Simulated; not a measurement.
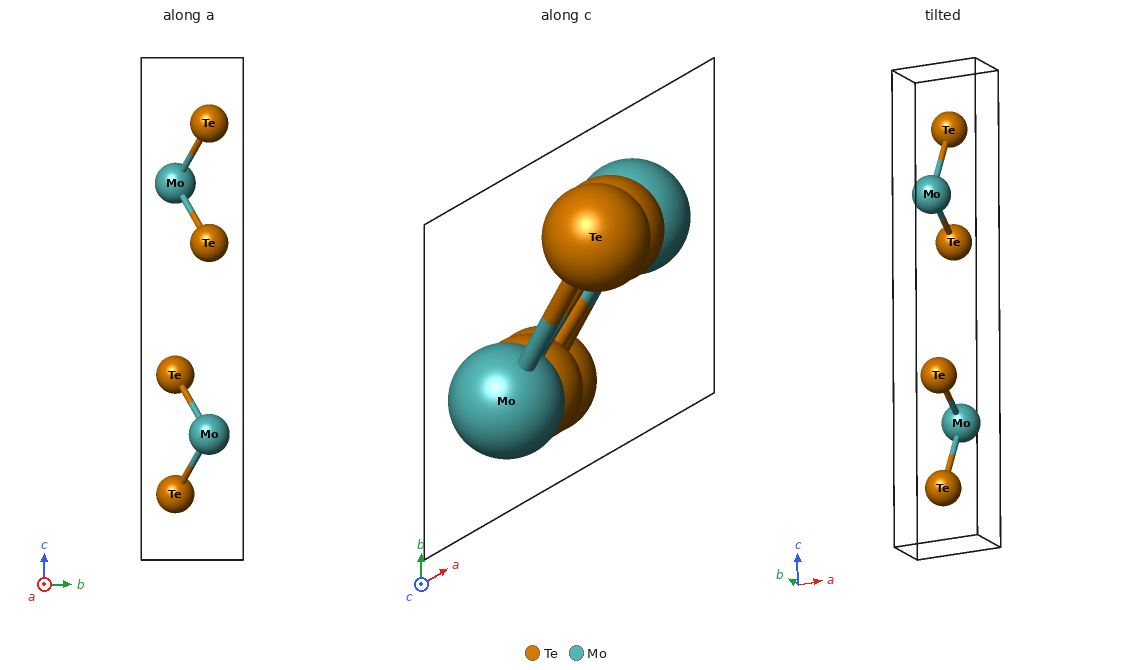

View along the a axis, along the c axis and slightly off an axis, drawn as a ball-and-stick model. One conventional unit cell is framed, with atoms on its boundary repeated.

**Which compound is drawn?**

Te₂Mo. The cell holds 4 Te, 2 Mo, counting shared atoms by their share.

**What space-group symmetry does the structure have?**

P-1 (No. 2).

**Describe the bonded network.**

The contacts within bonding distance build Te2Mo layers parallel to (001).

The starting point was a structure as deposited in the Crystallography Open Database. The cell was then strained or its atoms displaced on purpose. The program was used for an electronic-structure calculation on it.

A run of the PBE single point behind this (6 atoms in its input) took 20 s on 2 threads of Arm Neoverse V2, with a peak memory of 0.77 GiB. The host was shared, and the program was a development build.
